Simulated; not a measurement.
# EuP: a failed or faulty run and its cure

System: EuP (4 atoms in the cell).
Method of the first run: DFT, PBE, all-electron LAPW.

The structure derives from a Materials Project entry. Text and figures count atoms from 1; the logs count them from 0 in places.

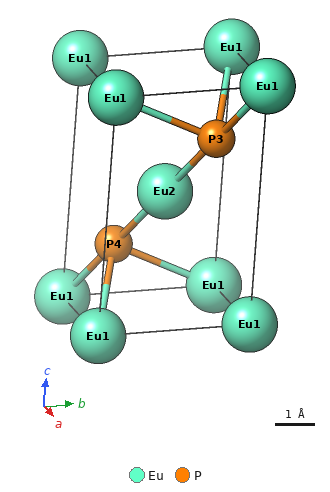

The input geometry (ball-and-stick view of the reduced cell, seen slightly off an axis; atoms are numbered from 1 in the order of the input). Near neighbours in the crystal (not all of them lie inside the picture): Eu has 6 P at 2.96 Å; P has 6 Eu at 2.96 Å.

Input file, the first run:
```yaml
crystal:
  lattice:
    - [0.0, 2.9580733393, 2.9580733393]
    - [-2.9580733393, 2.9580733393, 0.0]
    - [-2.9580733393, -2.9580733393, 5.9161466786]
  atoms:
    - { symbol: EUx, position: [0.0, 0.0, 0.0], spin: 7.0 }
    - { symbol: Eu, position: [0.0, 0.5, 0.5], spin: -7.0 }
    - { symbol: P, position: [0.5, 0.25, 0.75] }
    - { symbol: P, position: [0.5, 0.75, 0.25] }
magnetization:
  spin_polarized: true
kpoints:
  mp_grid: { grid: [8, 8, 8] }
scf:
  occupations: { method: fermi_dirac, width: 0.05 }
  max_iter: 80
hamiltonian:
  xc: pbe
  pseudopotentials: { kind: all_electron, lapw: { basis_error: 0.0005 } }
output:
  forces: true
  stress: true
  eigenvalues: true
  populations: true
```

Command:
```bash
dft run input.yaml --threads 2 --pin off --max-ram 6144MiB --backend cpu --events-out ev --progress --plain --runs-dir out
```

Hardware: 2 threads of Intel Xeon (Granite Rapids), 16 GiB of memory available, shared host.

Output (the first run):
```
Error: YAML parse error: error: line 7 column 17: `EUx` is not an element symbol (H … Og, case-exact)
 --> <input>:7:17
  |
5 |     - [-2.9580733393, -2.9580733393, 5.9161466786]
6 |   atoms:
7 |     - { symbol: EUx, position: [0.0, 0.0, 0.0], spin: 7.0 }
  |                 ^ `EUx` is not an element symbol (H … Og, case-exact)
8 |     - { symbol: Eu, position: [0.0, 0.5, 0.5], spin: -7.0 }
9 |     - { symbol: P, position: [0.5, 0.25, 0.75] }
  |
```

What should be changed in this input?

This input holds a deliberate fault: an unknown element (`crystal.atoms[0].symbol`). The program refused the input: “YAML parse error: error: line 7 column 17: `EUx` is not an element symbol (H … Og, case-exact) --> <input>:7:17 | 5 | - [-2.9580733393, -2.9580733393, 5.9161466786] 6 | atoms: 7 | - { symbol: EUx, position: [0.0, 0.0, 0.0], spin: 7.0 } | ^ `EUx` is not an element symbol (H … Og, case-exact) 8 | - { symbol: Eu, …”

A run of the same system that converges differs from this input as follows (lines with − go, lines with + come):
```diff
-    - { symbol: EUx, position: [0.0, 0.0, 0.0], spin: 7.0 }
+    - { symbol: Eu, position: [0.0, 0.0, 0.0], spin: 7.0 }
-  max_iter: 80
```

Output, shortened to warnings, some set-up lines, iterations and results (the second run):
```
Basis set: ecut = 222.06940407070613 eV, 779 PW (Γ), exchange–correlation at level 2
Symmetry: 12 space group operations
k-points: 65 of 512
Initial density: superposition of atomic densities (chi_scale 0.1, normalization cell)
[...]
SCF iter   1: F=—  HF=-608763.608073 eV  |F-HF|=—  |Δ(HF+E_count)|=         —  Δρ=1.37e-2 (↑1.37e-2 ↓1.37e-2)  dr2=1.64e0  dr2_m=9.62e-3  M=0.000 μB ∫|m|=13.620 μB  β_m=0.30  …
SCF iter   2: F=—  HF=-608764.476145 eV  |F-HF|=—  |Δ(HF+E_count)|=   8.68e-1  Δρ=1.03e-2 (↑1.03e-2 ↓1.03e-2)  dr2=9.50e-1  dr2_m=4.59e-3  M=0.000 μB ∫|m|=13.628 μB  β_m=0.42 …
SCF iter   3: F=—  HF=-608764.852353 eV  |F-HF|=—  |Δ(HF+E_count)|=   3.76e-1  Δρ=6.69e-3 (↑6.69e-3 ↓6.69e-3)  dr2=4.00e-1  dr2_m=2.00e-3  M=0.000 μB ∫|m|=13.559 μB  β_m=0.47 …
SCF iter   4: F=—  HF=-608765.154263 eV  |F-HF|=—  |Δ(HF+E_count)|=   3.02e-1  Δρ=2.57e-3 (↑2.57e-3 ↓2.57e-3)  dr2=5.46e-2  dr2_m=7.87e-5  M=0.000 μB ∫|m|=13.519 μB  β_m=0.74 …
SCF iter   5: F=—  HF=-608765.219258 eV  |F-HF|=—  |Δ(HF+E_count)|=         —  Δρ=9.06e-4 (↑9.06e-4 ↓9.06e-4)  dr2=7.56e-3  dr2_m=6.39e-5  M=0.000 μB ∫|m|=13.451 μB  β_m=0.72 …
SCF iter   6: F=—  HF=-608765.222972 eV  |F-HF|=—  |Δ(HF+E_count)|=   3.71e-3  Δρ=3.85e-4 (↑3.85e-4 ↓3.85e-4)  dr2=1.01e-3  dr2_m=2.06e-6  M=0.000 μB ∫|m|=13.441 μB  β_m=0.86 …
SCF iter   7: F=—  HF=-608765.223175 eV  |F-HF|=—  |Δ(HF+E_count)|=   2.02e-4  Δρ=1.69e-4 (↑1.69e-4 ↓1.69e-4)  dr2=2.80e-4  dr2_m=2.22e-7  M=0.000 μB ∫|m|=13.441 μB  β_m=0.93 …
SCF iter   8: F=—  HF=-608765.223101 eV  |F-HF|=—  |Δ(HF+E_count)|=   7.36e-5  Δρ=6.74e-5 (↑6.74e-5 ↓6.74e-5)  dr2=2.76e-5  dr2_m=1.07e-6  M=0.000 μB ∫|m|=13.442 μB  β_m=0.97 …
SCF iter   9: F=—  HF=-608765.223155 eV  |F-HF|=—  |Δ(HF+E_count)|=   5.42e-5  Δρ=1.41e-5 (↑1.41e-5 ↓1.41e-5)  dr2=9.58e-7  dr2_m=3.30e-8  M=0.000 μB ∫|m|=13.442 μB  β_m=0.89 …
SCF iter  10: F=—  HF=-608765.223158 eV  |F-HF|=—  |Δ(HF+E_count)|=   2.17e-6  Δρ=5.32e-6 (↑5.32e-6 ↓5.32e-6)  dr2=1.63e-7  dr2_m=8.26e-10  M=0.000 μB ∫|m|=13.443 μB  …
SCF iter  11: F=—  HF=-608765.223158 eV  |F-HF|=—  |Δ(HF+E_count)|=   1.94e-7  Δρ=1.81e-6 (↑1.81e-6 ↓1.81e-6)  dr2=1.38e-8  dr2_m=7.10e-10  M=0.000 μB ∫|m|=13.443 μB  …
SCF iter  12: F=—  HF=-608765.223158 eV  |F-HF|=—  |Δ(HF+E_count)|=   3.53e-8  Δρ=3.87e-7 (↑3.87e-7 ↓3.87e-7)  dr2=6.40e-10  dr2_m=5.84e-12  M=0.000 μB ∫|m|=13.443 μB  …
SCF iter  13: F=-608765.223158 eV  HF=-608765.223158 eV  |F-HF|=5.01e-9  |Δ(HF+E_count)|=   1.16e-9  Δρ=3.88e-7 (↑3.88e-7 ↓3.88e-7)  dr2=7.92e-10  dr2_m=5.57e-11  M=0.000 μB …
SCF 1 converged in 13 iterations: F = -608765.223158 eV  dr2 = 7.92e-10
SCF converged after 13 iterations
Magnetization: 0.0000 μB (46.0000 up, 46.0000 down)
Absolute magnetization: 13.4430 μB (∫|ρ↑−ρ↓|)
Spin contamination: 6.5441 ħ² per cell (⟨S²⟩ above its minimum at these occupations)
Per-site moments (μB) at R_I (Å): [(6.614772997565481, 1.774783475249566), (-6.614772997565481, 1.774783475249566), (0.0, 1.1832898199717061), (0.0, 1.1832898199717061)]
Free energy (F): -608765.223158 eV
Harris-Foulkes:  -608765.223158 eV  (|F-HF|=5.01e-9)
Internal energy: -608765.161174 eV  (E = F + TS)
E sigma→0 (E₀):  -608765.192166 eV
Entropy (-TS):   -0.061984 eV (-15.496 meV/atom)
Fermi energy:    10.851721 eV
--- Per-component energies (eV) ---
  E_band       = -7154.877016
  E_kinetic    = 658453.611355
  E_xc         = -14501.319390
  E_electrostatic = -1252717.453139  (all electrons and nuclei)
  E_smearing   = -0.061984  (= −TS)
  E_closure    = 0.000000  (closes the sum)
  E_atoms      = -608729.276393  (free atoms, spherical and without spin; not in F)
  Σ components = -608765.223158   (vs F -608765.223158, Δ=0.00e0)
  Basis errors (estimates in eV, not in F): energy 1.1e-4 per atom: plane waves 8.7e-5 (5.0e-5 summed), levels above the bands 1.4e-59, relativity 7.9e-8, radial functions 2.2e-5, core shells 8.4e-9; eigenvalues (radial functions only) 1.1e-6; not estimated: angular momenta, meshes, grids; target …
--- Forces (eV/Å), atoms counted from 1 ---
  atom   1  Eu     0.00000000    -0.00000000    -0.00000000
  atom   2  Eu     0.00000000    -0.00000000    -0.00000000
  atom   3  P     -0.00000000     0.00000000     0.00000000
  atom   4  P     -0.00000000     0.00000000     0.00000000
  max |Σ_I F_I| component: 2.63e-30 eV/Å
--- Stress (GPa, compression-positive) ---
       -1.441882       0.022967      -0.022967
        0.022967      -1.441882      -0.022967
       -0.022967      -0.022967      -1.441882
  P = ⅓ Tr σ = -1.4419 GPa (-14.419 kbar)
--- Löwdin populations: 4 sites ---
  site symbol       q [e]    m [muB]
     0     Eu     62.7781     6.6686
     1     Eu     62.7781    -6.6686
     2      P     15.1855    -0.0000
     3      P     15.1855    -0.0000
  spilling = 0.000467 (of n_electrons = 156.000000)
```

The two runs side by side:

| quantity | the first run | the second run |
| --- | --- | --- |
| outcome | refused | converged |
| free energy per atom (eV) | – | −152191.3058 |
| net moment of the cell (μB) | – | 0.00 |
| absolute moment of the cell (μB) | – | 13.44 |
| pressure (GPa) | – | −1.44 |
| volume per atom (Å³) | – | 25.88 |
| largest force (eV/Å) | – | 0.000 |
| SCF iterations | – | 13 |
| irreducible k-points | – | 65 |
| plane waves at Γ | – | 779 |
